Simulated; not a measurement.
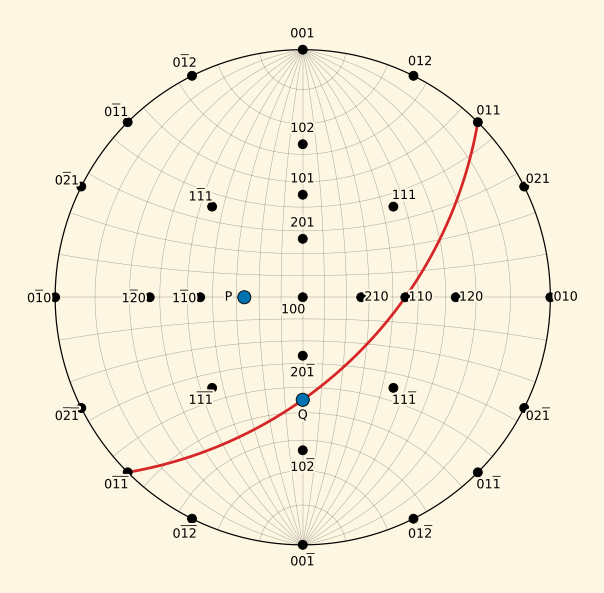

Crystal: FePt3, a calculation's input that goes back to an entry of the Crystallography Open Database (an earlier step may have relaxed or displaced it). Stereographic projection of plane normals (upper hemisphere) centred on (1 0 0). All values are computed from the atomic coordinates in the standard setting (tolerance 0.002 Å).

a = 3.864 Å, b = 3.864 Å, c = 3.864 Å, α = 90.00°, β = 90.00°, γ = 90.00°.

> Index the poles marked P, Q.

P is (2 −1 0), 26.6° from the centre; Q is (1 0 −1), 45.0° from the centre.

> Which zone does the coloured great circle trace?

The zone [1 −1 1]: its poles satisfy h − k + l = 0.

> What is the angle between the normals of (0 −1 −2) and (0 1 −1), and what are their d_hkl = 1/|g|?

71.6°; d = 1.728 Å and 2.732 Å.

Cost: the PBEsol single point behind this (4 atoms in its input) took 19 s of wall time on one thread of Intel Xeon 6975P-C (Granite Rapids), with a peak memory of 0.64 GiB. The host was shared, and the program was a development build.
